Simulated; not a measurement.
This input was run:

```
crystal:
  lattice:
    - [1.5375004078, 0.8876762743, 5.72167]
    - [-1.5375004078, 0.8876762743, 5.72167]
    - [0.0, -1.7753525486, 5.72167]
  atoms:
    - { symbol: Cu, position: [0.0, 0.0, 0.0] }
    - { symbol: Rh, position: [0.5, 0.5, 0.5] }
    - { symbol: O, position: [0.111, 0.111, 0.111] }
    - { symbol: O, position: [0.889, 0.889, 0.889] }
kpoints:
  mp_grid: { grid: [14, 14, 14] }
  band_path:
    path:
      - [0.0, 0.0, 0.0]
      - [0.5, 0.5, 0.5]
      - [0.8172871277, 0.1827128723, 0.5]
      - [0.5, -0.1827128723, 0.1827128723]
      - [0.5, 0.0, 0.0]
      - [0.0, 0.0, 0.0]
      - [0.3413564362, -0.3413564362, 0.0]
      - [0.6586435639, 0.0, 0.3413564361]
      - [0.5, 0.0, 0.5]
    npoints: 14
scf:
  occupations: { method: fermi_dirac, width: 0.05 }
hamiltonian:
  xc: pbesol
  pseudopotentials: { kind: paw }
output:
  forces: true
  stress: true
  eigenvalues: true
  efg: { contact_densities: true }
  populations: true
  bader: true
  dos: { projected: true, de: 0.2, e_range: [-14, 8] }
  write_density: true
  write_potential: true
  elf: true
  volumetric_format: npy
```

Run as:
```bash
dft run input.yaml --threads 1 --pin off --max-ram 4096MiB --backend cpu --events-out ev --progress --plain --runs-dir out
```

What will the band structure and density of states look like? The path is Γ–T–H2–H0–L–Γ–S0–S2–F.

The bands leave a gap. The gap along this path is 1.20 eV and indirect, from the valence-band top between S2 and F to the conduction-band bottom between T and H2; the smallest direct gap is 1.51 eV, between T and H2. Points of the k mesh off the path narrow it to 0.69 eV. The top valence band spans 0.7 eV and the lowest conduction band 1.4 eV. The direct gaps are 2.10 eV at H2, 2.59 eV at T and 2.08 eV at S2. By projected weight, the top eV of the valence band is Rh (60 %), O (20 %) and Cu (20 %); the bottom eV of the conduction band is Rh (45 %), O (30 %) and Cu (25 %).

The atoms aren't at rest in this cell (largest force 1.3 eV/Å), so the relaxed material can differ.

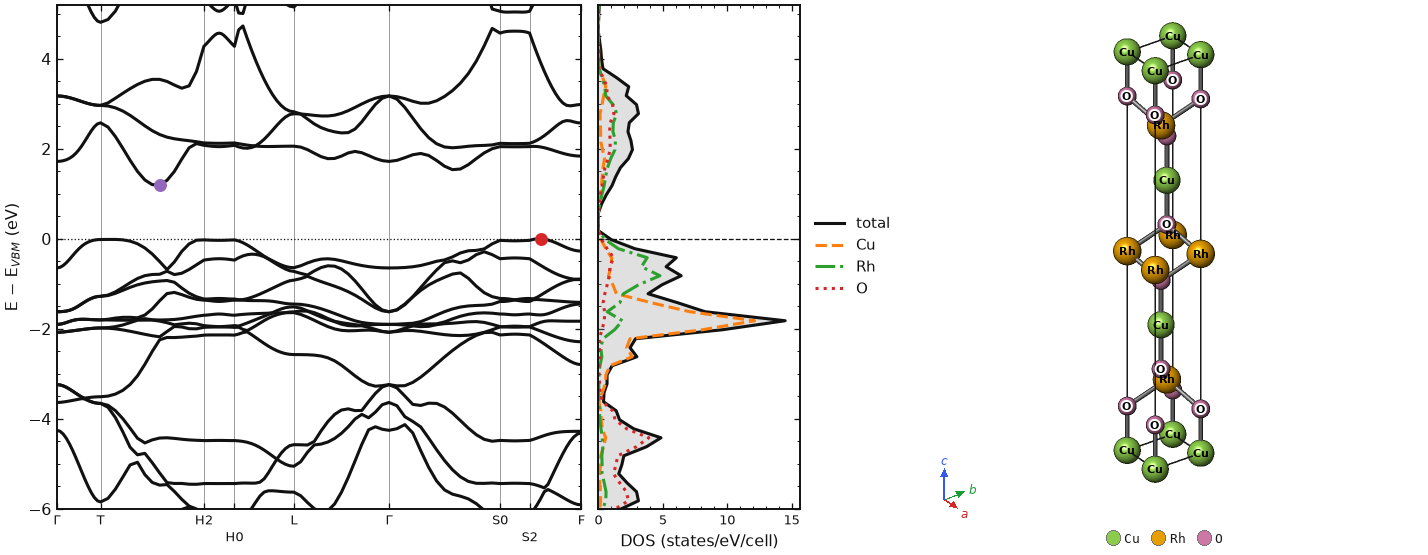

Band structure and density of states, beside the structure. Energies are counted from the top of the valence band. The path runs straight from each named point to the next. The partial curves are projected on Löwdin-orthogonalised atomic shells.

Timing: the run behind this (4 atoms in its input) needed 55 s of wall time on one thread of Arm Neoverse V2, with a peak memory of 0.59 GiB. The host was shared, so the time is rough. The program was a development build.
